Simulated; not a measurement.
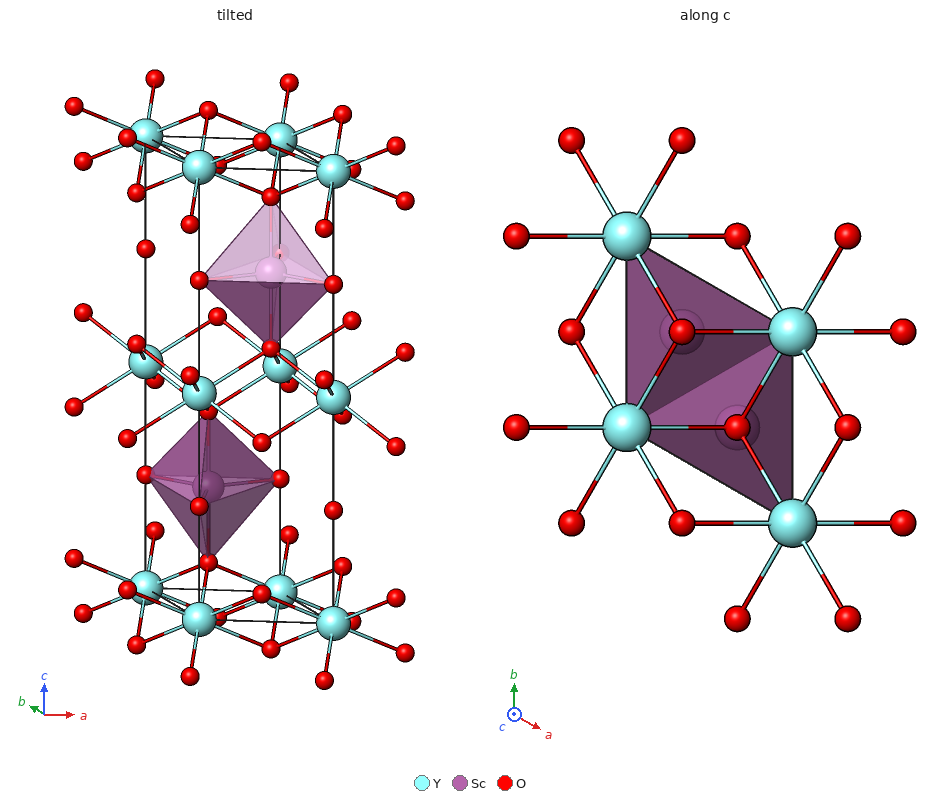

Crystal structure, polyhedral style, seen slightly off an axis and along the c axis. The frame is the conventional unit cell; atoms at its boundary are shown with their periodic copies. A few atoms beyond the faces are included. Cell: a = 3.58 Å, b = 3.58 Å, c = 12.37 Å, α = 90.00°, β = 90.00°, γ = 120.00°.

Origin of the cell: a structure listed in the Materials Project. Earlier steps of the study may have refined or changed the cell and positions. A calculation with the program used it as input.

Explain the picture.

Answer. Formula: YScO3. Space group P6_3/mmc (No. 194), lattice primitive hexagonal. With Z = 2, the cell contains 2 Y, 2 Sc, 6 O. Taking every contact within bonding distance, one finds Y 6, Sc 5 and O 3 to 4 (mean 3.7).

The numbers come from DFT PBEsol, scalar-relativistic, plane waves, PAW, using wavefunction cutoff 420 eV, a 6×6×2 mesh of k-points, Gaussian smearing of 0.02 eV, no spin polarisation.

Is the electronic structure metallic or gapped?

Answer. An insulator at this level, with a gap of 3.19 eV, direct.

What does a Bader analysis give?

Answer. Y +2.17 e; Sc +1.99 e; O -1.41 to -1.36 e.

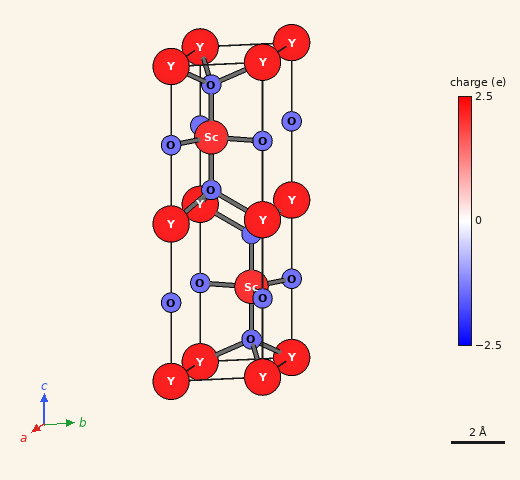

The atoms coloured by those charges. The run's cell of 10 atoms is drawn.

Is the structure relaxed at this level of theory?

Answer. No. The largest force is 0.02 eV/Å. The pressure is -5.0 GPa, so the cell would contract.

Time and hardware: the PBEsol single point behind this (10 atoms in its input) took 3.6 min of wall time on one thread of AMD EPYC 7571, with a peak memory of 0.84 GiB. Launch command: `dft run input.yaml --threads 1 --pin off --max-ram 2560MiB --backend cpu --events-out ev --progress --plain --runs-dir out`. The host was shared with other jobs. The program was a development build.
